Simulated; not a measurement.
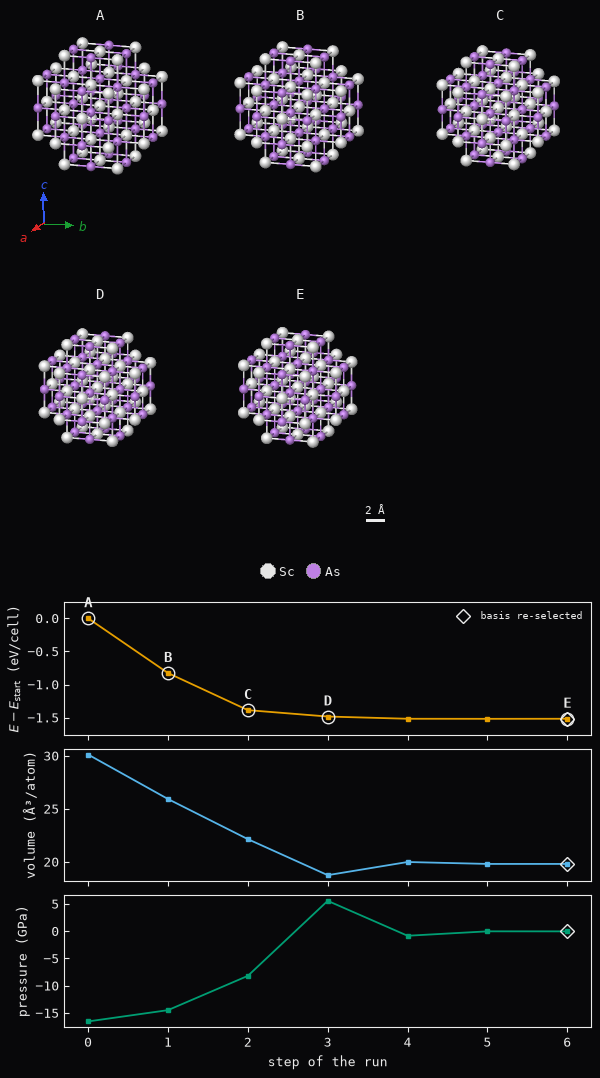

Frames of a relaxation of crystalline ScAs (a generated structure, set up in Fm-3m) (coarse preliminary run), marked on the history of the run. A ball-and-stick model of the conventional cell (4 times the calculation's cell), seen slightly off an axis. Lengths and directions refer to the drawn axes.

Case: Sb → Sc on all its sites, cell and atoms relaxed.

Computed with DFT PBEsol, scalar-relativistic, plane waves, PAW. Settings: plane-wave cutoff 420 eV; k-point mesh 6 × 6 × 6; occupations gaussian; smearing width 0.1 eV; no spin polarisation; cell and atoms relaxed; force threshold 0.05 eV/Å; at most 60 steps.

Q: What happens along the run?

A: No atom moves by more than 0.005 Å relative to the cell. The drawn cell changes as follows: a = b = c 6.223 → 5.411 Å (−13.0 %); the volume changes by −34.2 %. Some distances before and after: As–Sc 3.111 → 2.706 Å. The space group stays Fm-3m (No. 225). After 5 accepted moves (6 points after the start) the energy has fallen by 1.517 eV per cell of the calculation. All forces vanish by symmetry, so only the cell relaxes. The pressure goes from −16.54 to −0.03 GPa. The SCF was repeated once at an unchanged geometry on a basis and grid sized afresh for the cell, which shifted the energy by 1.0 meV per cell of the calculation at most. Energy changes below include the shifts from bases selected anew. From step 0 to 1: volume −13.9 %, energy −0.826 eV per cell of the calculation. From step 1 to 2: volume −14.6 %, energy −0.560 eV per cell of the calculation. From step 2 to 3: volume −15.3 %, energy −96.7 meV per cell of the calculation. From step 3 to 6: volume +5.6 %, energy −33.6 meV per cell of the calculation.

Timing: the PBEsol cell relaxation behind this (2 atoms in its input) took 14 s (wall time) on one thread of Arm Neoverse V1, with a peak memory of 0.35 GiB. The command was `dft run input.yaml --threads 1 --pin off --max-ram 2560MiB --backend cpu --events-out ev --progress --plain --runs-dir out`. The host was shared with other jobs. The program was a development build.
